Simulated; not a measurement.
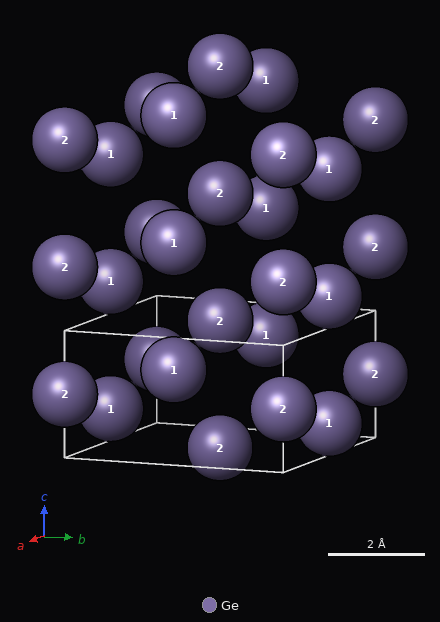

The structure (spheres-only view of the cell 2 times as large as that of the calculation, set on its symmetry axes, repeated 1 × 1 × 3, seen slightly off an axis; atoms are numbered from 1 in the order of the input). An atom can appear more than once, as a periodic image.

## Ge: single-point calculation

- system: Ge (I4₁/amd, 2 atoms in the cell)
- method: DFT r2SCAN, scalar-relativistic, plane waves, PAW, no spin polarisation

The structure derives from a Materials Project entry. It belongs to a series of runs on one base structure; here: strain -0.030 along x and y, -0.030 along z, atoms carried along. Figures and captions count atoms from 1; the log counts them from 0 in places.

Input file
```yaml
crystal:
  lattice:
    - [-2.4972550274, 2.4972550274, 1.3554902639]
    - [2.4972550274, -2.4972550274, 1.3554902639]
    - [2.4972550274, 2.4972550274, -1.3554902639]
  atoms:
    - { symbol: Ge, position: [0.25, 0.75, 0.5] }
    - { symbol: Ge, position: [0.5, 0.5, 0.0] }
basis:
  ecutwfc: 500
kpoints:
  mp_grid: { grid: [20, 20, 20] }
hamiltonian:
  xc: r2scan
scf:
  occupations: { method: gaussian, width: 0.15 }
output:
  forces: true
  stress: true
  eigenvalues: true
  write_density: true
  write_potential: true
  elf: true
  volumetric_format: npy
```

Run as:
```bash
dft run input.yaml --threads 1 --pin off --max-ram 2560MiB --backend cpu --events-out ev --progress --plain --runs-dir out
```

The program's output
```
Engine: dft, aarch64-unknown-linux-gnu
Pseudopotentials: kind: paw
Pseudopotential: Ge, paw, valence charge 14, recommended cutoff 500 eV (meta_gga), Ge.paw
Functional definition: r2SCAN
  parameter k0 = 0.174
  parameter k1 = 0.065
  parameter a1 = 4.9479
  exchange = r2scan_x(k0 = k0, k1 = k1, a1 = a1)
  correlation = r2scan_c
Crystal: 2 atoms, lattice volume = 33.813 Å³
Basis set: ecut = 500 eV, 845 PW (Γ), exchange–correlation on 120×120×120 points (64 copies of the dense FFT grid, shifted against one another)
Bands: 18, of which v1, the nominal top of the filled ones, is band 14 counted from 1 (13 counted from 0)
Symmetry: 16 space group operations
Space group: I41/amd (ITA 141), of the structure as read, at distance tolerance 3.2e-5 Å
k-points: 641 of 8000
Non-local potential: Ge, projectors of the file, l = 0: 2, l = 1: 2, l = 2: 3, l = 3: 1
PAW form: soft (Blöchl's): semilocal exchange-correlation on the pseudo side does not see the compensation charge
PAW frozen core: Ge, regenerated for the run's functional (the file was generated under x = pbe(κ = 0.804, μ = 0.2195149727645171), c = pbe(β = 0.06672455060314922))
PAW one-centre angular grid: Ge, 590 points (default); XC on 160 Gauss nodes
Initial density: superposition of atomic densities (neutral atoms: chi_scale 0, normalization atom), corrected by the library's trained network
Initial wavefunctions: pseudopotential atomic-orbital guess
Functional: x = r2scan, c = r2scan; τ floored in thin density (d = 2e-4 eV/Å³)
SCF iter   1: F=—  HF=-8604.950262 eV  |F-HF|=—  |Δ(HF+E_count)|=         —  Δρ=7.52e-3  dr2=6.31e-3  dr2_τ=3.25e-3  ethr=1.77e-3  ⟨swp⟩=5.1  Hψ=47708  notcnv=0
preconditioner: auto → Kerker (q_TF=auto, 2.644 Å⁻¹)  [metal: Δε(μ)=0.015 eV  Ē_g=25.031 eV  σ=0.150 eV  W_gap=0.06  n_scr=16 (ndim 8)  ℏωp=33.8 eV  f_vac=0.000  D(μ)=0.65/eV (n_scr^D=4)]
SCF iter   2: F=—  HF=-8604.990606 eV  |F-HF|=—  |Δ(HF+E_count)|=   4.03e-2  Δρ=2.77e-3  dr2=1.31e-3  dr2_τ=2.87e-5  ethr=2.25e-5  ⟨swp⟩=2.0  Hψ=28106  notcnv=0  defer=83
SCF iter   3: F=—  HF=-8604.991319 eV  |F-HF|=—  |Δ(HF+E_count)|=   7.13e-4  Δρ=1.96e-3  dr2=7.53e-4  dr2_τ=7.66e-6  ethr=4.68e-6  ⟨swp⟩=1.8  Hψ=13723  notcnv=0  defer=83
SCF iter   4: F=—  HF=-8604.991818 eV  |F-HF|=—  |Δ(HF+E_count)|=   4.98e-4  Δρ=3.54e-4  dr2=2.46e-5  dr2_τ=2.86e-7  ethr=2.69e-6  ⟨swp⟩=2.0  Hψ=14042  notcnv=0  defer=83
SCF iter   5: F=—  HF=-8604.991827 eV  |F-HF|=—  |Δ(HF+E_count)|=   9.74e-6  Δρ=1.03e-4  dr2=3.83e-6  dr2_τ=3.38e-8  ethr=8.80e-8  ⟨swp⟩=2.4  Hψ=20487  notcnv=0  defer=83
SCF iter   6: F=-8604.991830 eV  HF=-8604.991830 eV  |F-HF|=1.66e-8  |Δ(HF+E_count)|=   2.69e-6  Δρ=1.14e-5  dr2=2.18e-8  dr2_τ=3.30e-10  ethr=3.57e-10  ⟨swp⟩=6.6  Hψ=70123  notcnv=0
SCF 1 converged in 6 iterations: F = -8604.991830 eV  dr2 = 2.18e-8
  greatest PAW one-centre occupation: 0.998 electrons in one spin orbital (limit 2), on the Ge atom at site 1 (counted from 0), in its partial waves of l = 2
SCF converged after 6 iterations
Free energy (F): -8604.991830 eV
Harris-Foulkes:  -8604.991830 eV  (|F-HF|=1.66e-8)
Internal energy: -8604.984547 eV  (E = F + TS)
E sigma→0 (E₀):  -8604.988188 eV
Entropy (-TS):   -0.007283 eV (-3.642 meV/atom)
Fermi energy:    12.575957 eV
--- Per-component energies (eV) ---
  E_band       = -202.948746
  E_kinetic    = 224.297300
  E_local      = -4144.014495  (includes V_loc(G=0)·N_el)
  E_nonlocal   = 837.298251
  E_hartree    = 1827.357562
  E_xc         = -139.815183
  E_vxc        = -138.263374  (∫ρ·V_xc dr)
  E_paw        = -4064.840866  (= ΣΔE_a)
  E_vpaw       = -644.795814  (= ΣTr[D̂ρ^β])
  E_aug_tail   = 0.000035  (compensation charges beyond the density's cutoff)
  E_vtau       = 7.816317  (kinetic-family band-sum trace: ∫τ·v_τ [+ j·A + Jᵃ·Aᵃ] dr)
  E_ewald      = -3143.095620
  E_core_change = -2.171532  (= ΣΔE_core)
  E_smearing   = -0.007283  (= −TS)
  E_closure    = 0.000000  (closes the sum)
  Σ components = -8604.991830   (vs F -8604.991830, Δ=0.00e0)
--- Forces (eV/Å), atoms counted from 1 ---
  atom   1  Ge    -0.00000000     0.00000000     0.00000000
  atom   2  Ge    -0.00000000     0.00000000     0.00000000
  max |Σ_I F_I| component: 6.94e-18 eV/Å
--- Stress (GPa, compression-positive) ---
        9.054657       0.000000       0.000000
        0.000000       9.054657       0.000000
        0.000000       0.000000      10.642319
  P = ⅓ Tr σ = 9.5839 GPa (95.839 kbar)
--- Band table (eV; the first three rows and the last of 641) ---
  k-point 0: bands = ["-12.9943", "-12.9295", "-12.8940", "-12.8916", "-12.7385", "-12.7385", "-12.7309", "-12.7309", "-12.6458", "-12.5625", "-2.2356", "8.7772", "9.7259", "9.7259", "16.0819", "21.2134", "21.2134", "21.9057"]
  k-point 1: bands = ["-12.9925", "-12.9298", "-12.8927", "-12.8923", "-12.7393", "-12.7376", "-12.7304", "-12.7303", "-12.6469", "-12.5644", "-2.2043", "8.2357", "9.7606", "10.1945", "16.2419", "20.6886", "21.0395", "22.1660"]
  k-point 2: bands = ["-12.9871", "-12.9310", "-12.8956", "-12.8871", "-12.7419", "-12.7350", "-12.7290", "-12.7283", "-12.6503", "-12.5701", "-2.1107", "7.3616", "9.8645", "10.8565", "16.7152", "19.8155", "20.5745", "22.0655"]
  k-point 640: bands = ["-12.9381", "-12.9381", "-12.7779", "-12.7779", "-12.7453", "-12.7453", "-12.7350", "-12.7350", "-12.7263", "-12.7263", "2.9651", "2.9651", "5.7343", "5.7343", "19.5129", "19.5129", "25.3834", "25.3834"]
```

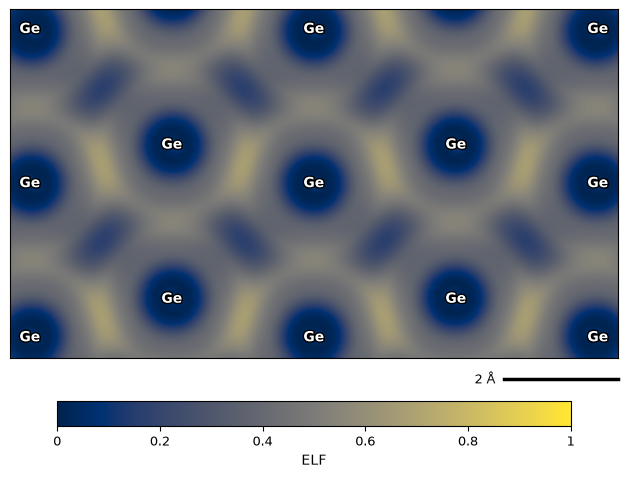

ELF on the (010) plane of the conventional cell. The section cuts through Ge sites. Ge–Ge (2.59 Å): the ELF peaks at about 0.70 between the atoms. The fields are those of the smooth PAW valence density.

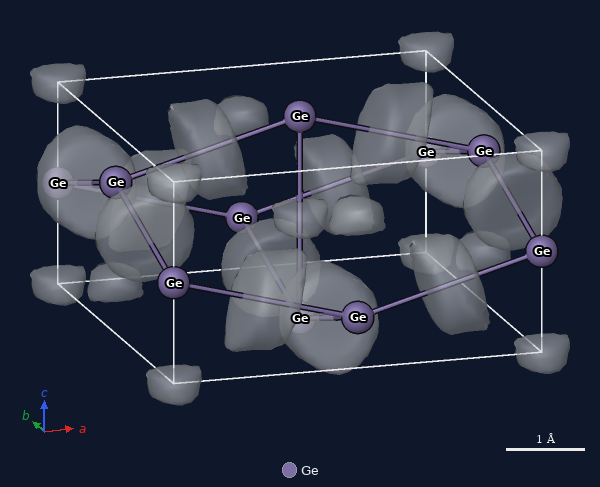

Isosurface of the ELF at 0.5 (grey), seen slightly off an axis. Core shells and regions of very low density are left out. Sticks mark near contacts. The outline is the cell set on symmetry axes. Values along some short contacts: Ge–Ge (2.59 Å): the ELF peaks at about 0.70 between the atoms. Ge–Ge (2.71 Å): the ELF is about 0.55 at the midpoint (nearly free electrons, as in a simple metal).

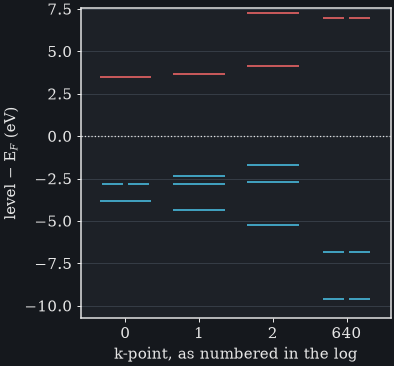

Kohn–Sham levels near the Fermi level (dotted) at the few k-points that the log prints; levels within 0.02 eV of each other stand side by side. The system is metallic on the full mesh.

Summary

| quantity | value |
| --- | --- |
| outcome | converged |
| space group (tolerance 0.01 Å) | I4₁/amd (141) |
| electrons treated | 28 |
| free energy | −8604.9918 eV |
| Fermi energy | 12.576 eV |
| gap on the k-point mesh | none (metallic) |
| pressure | 9.58 GPa |
| largest force (length of the vector) | under 0.001 eV/Å |
| hardware | 1 thread of Arm Neoverse V1, 24 GiB of memory available, shared host |
| wall time | 66 s |
| peak memory | 0.72 GiB |

The cell is under a pressure of 9.6 GPa at this level, so it is not at its volume of zero pressure.
